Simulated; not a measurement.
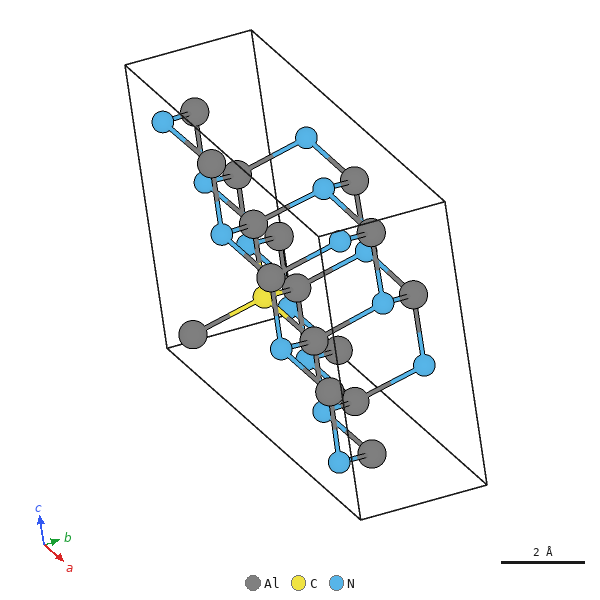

Crystal structure, ball-and-stick style, seen slightly off an axis. The supercell is outlined; an atom on or near a face, edge or corner is repeated at each equivalent position. The host is AlN, in a cell of 32 sites, and the cell is neutral.

> Spot the defect.

Carbon on a nitrogen site (a substitutional impurity). It is bonded to four Al in a tetrahedral arrangement at about 2.0 Å.

Level of theory and settings: unnamed code, DFT PBE, scalar-relativistic, plane waves, PAW, cutoff 420 eV, Brillouin-zone sampling on a 2×2×2 mesh, Gaussian smearing of 0.01 eV, collinear spins.

> Is a magnetic moment found?

Yes, a net moment of 1.0 μB per cell in this solution.

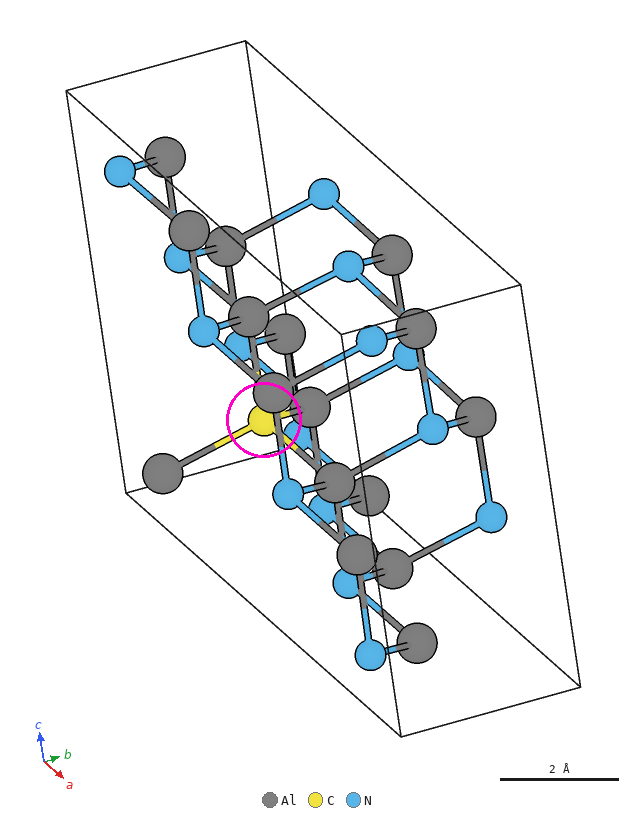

The same cell with a ring at the defect's site.

The atoms were relaxed in the host's cell with DFT PBE, scalar-relativistic, plane waves, PAW.

Time and hardware: the PBE relaxation behind this (32 atoms in its input) took 29 s (wall time) on 4 threads (processor not recorded). The command was `dft run input.yaml --threads 4 --pin off --max-ram 6144MiB --backend cpu --events-out ev --progress --plain --runs-dir out`. The program was a development build.
